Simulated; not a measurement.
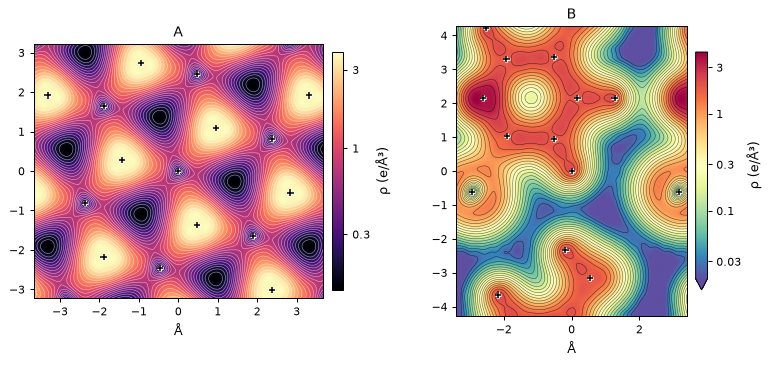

The valence pseudo-density of 2 systems, each on a plane through atoms (crosses mark nuclei in the plane).

These are results of DFT PBE+D3(BJ), scalar-relativistic, plane waves, PAW, not measurements.

System 1: BN, the (111) plane of the calculation cell. Space group R3m; a structure from a database of computed crystals, not necessarily the ambient phase.

```
B N
1.0
    -3.75917   -0.72345   -3.29488
     1.25306    3.61726   -3.29488
     2.50611   -2.89381   -3.29488
B N
7 7
Direct
  0.71459 0.42887 0.85745
  0.85745 0.71459 0.42887
  0.57173 0.14316 0.28602
  0.42887 0.85745 0.71459
  0.14316 0.28602 0.57173
  0.28602 0.57173 0.14316
  0.00030 0.00030 0.00030
  0.38155 0.09584 0.52441
  0.52441 0.38155 0.09584
  0.23869 0.81012 0.95298
  0.09584 0.52441 0.38155
  0.81012 0.95298 0.23869
  0.95298 0.23869 0.81012
  0.66726 0.66726 0.66726
```

System 2: H6C6BrN, the (010) plane of the conventional cell. Space group P2₁/m.

```
CELL_PARAMETERS angstrom
6.10530 0.00000 0.04680
0.00000 6.57250 0.00000
-0.41228 0.00000 7.85594
ATOMIC_POSITIONS crystal
H 0.76541 0.25000 0.11087
H 0.23459 0.75000 0.88913
H 0.98858 0.25000 0.38500
H 0.01142 0.75000 0.61500
H 0.38266 0.25000 0.64692
H 0.61734 0.75000 0.35308
H 0.71849 0.25000 0.81382
H 0.28151 0.75000 0.18618
H 0.93459 0.11479 0.72061
H 0.06541 0.61479 0.27939
H 0.06541 0.88521 0.27939
H 0.93459 0.38521 0.72061
C 0.45920 0.25000 0.24135
C 0.54080 0.75000 0.75865
C 0.68679 0.25000 0.23220
C 0.31321 0.75000 0.76780
C 0.80920 0.25000 0.38566
C 0.19080 0.75000 0.61434
C 0.70326 0.25000 0.54023
C 0.29674 0.75000 0.45977
C 0.47450 0.25000 0.53086
C 0.52550 0.75000 0.46914
C 0.82931 0.25000 0.70803
C 0.17069 0.75000 0.29197
Br 0.28043 0.25000 0.03257
Br 0.71957 0.75000 0.96743
N 0.35385 0.25000 0.38359
N 0.64615 0.75000 0.61641
```

Which map belongs to which system?

Panel A is system 1, BN: the plane holds B and N. B–N (1.45 Å): the density is about 1.8 e/Å³ at the midpoint. Panel B is system 2, H6C6BrN: the plane holds H, C, Br and N. C–H (1.09 Å): the density is about 2 e/Å³ at the midpoint.

Wall time of the runs: PBE+D3(BJ) single point (14 atoms), 0.72 s; PBE+D3(BJ) cell relaxation (28 atoms), 1.7 min. They ran on 4 threads of Arm Neoverse V1. Launch command of the longer: `dft run input.yaml --threads 4 --pin off --max-ram 9216MiB --backend cpu --events-out ev --progress --plain --runs-dir out`. This isn't a like-for-like benchmark. The hosts were shared, so the times are rough. The program was a development build.
